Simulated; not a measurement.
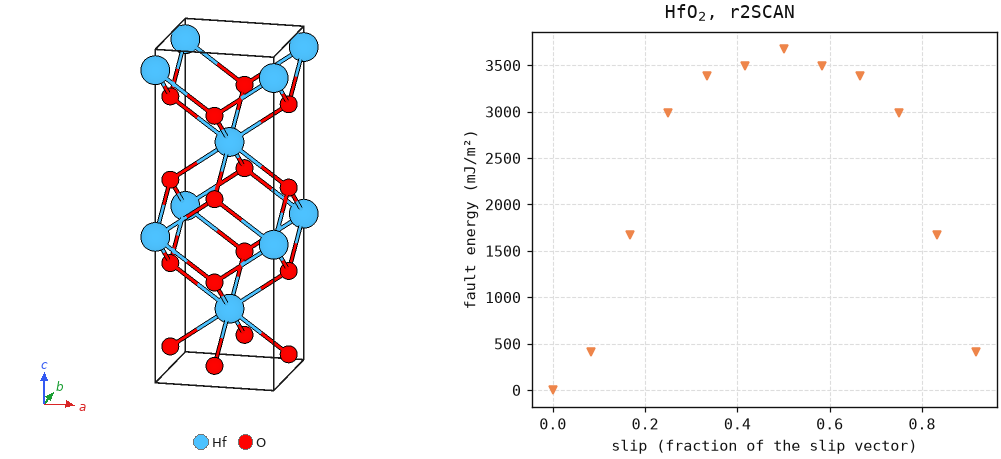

The plot gives the computed fault energy against slip for HfO₂, space group Fm-3m (No. 225). The cell is drawn beside the plot.

The given structure:
```
CELL_PARAMETERS angstrom
-2.55750 -2.55750 0.00000
2.55750 -2.55750 0.00000
0.00000 0.00000 10.23000
ATOMIC_POSITIONS crystal
Hf 0.00000 0.00000 0.93750
Hf 0.50000 0.50000 0.18750
Hf 0.00000 0.00000 0.43750
Hf 0.50000 0.50000 0.68750
O 0.50000 0.00000 0.06250
O 0.00000 0.50000 0.31250
O 0.50000 0.00000 0.56250
O 0.00000 0.50000 0.81250
O 0.50000 0.00000 0.31250
O 0.00000 0.50000 0.56250
O 0.50000 0.00000 0.81250
O 0.00000 0.50000 0.06250
```

Calculation: rigid slide of a crystal across a plane by tilting cell vector c, one fault a cell, unrelaxed, by plane-wave density functional theory with PAW datasets, free energies less that of the undisturbed cell; scalar-relativistic. Level: r2SCAN, no spin polarisation.

```
          setting                                        value
      wave cutoff                                       500 eV
           k mesh                                        6×6×3
      occupations                                     Gaussian
   smearing width                                      0.05 eV
          k shift                       (0, 0, 0) (mesh steps)
            start                                     as given
height of the cut                0 (fraction of cell vector c)
      slip vector  (1, -1) (multiples of cell vectors a and b)
```

The points at slip 0.8333 and 0.9167 follow from computed ones by symmetry.

From this curve and the settings, what does the calculation give for the shear traction and gap on the k mesh at the same points?

The shear traction goes from 0.00 GPa at slip 0.0000 to −20.16 GPa at 0.9167, not monotonically, with a high of 35.57 GPa at 0.1667 and a low of −35.57 GPa at 0.8333. The gap on the k mesh stays open and runs from 4.212 eV at slip 0.0000 to 4.168 eV at 0.9167, with its least value, 0.349 eV, at 0.5000.

```tsv
slip (fraction of the slip vector)	shear traction (GPa)	gap on the k mesh (eV)
0.0000	0.00	4.212
0.0833	20.16	4.168
0.1667	35.57	3.524
0.2500	21.10	2.635
0.3333	1.37	1.962
0.4167	5.33	0.917
0.5000	0.00	0.349
0.5833	-5.32	0.917
0.6667	-1.37	1.962
0.7500	-21.10	2.635
0.8333	-35.57	3.524
0.9167	-20.16	4.168
```

Limits of the calculation: odd k mesh can miss points on the zone edge; reference crystal is not relaxed.

Run times: 10 of the runs behind this (r2SCAN single point; inputs of 12 atoms) needed 11 to 31 s of wall time each (median 23 s), on 2 threads of Intel Xeon 6975P-C (Granite Rapids) or Intel Xeon Platinum 8488C (Sapphire Rapids). Launch command: `dft run input.yaml --threads 2 --pin off --max-ram 5120MiB --backend cpu --events-out ev --progress --plain --runs-dir out`. The hosts were shared with other jobs. The program was a development build.
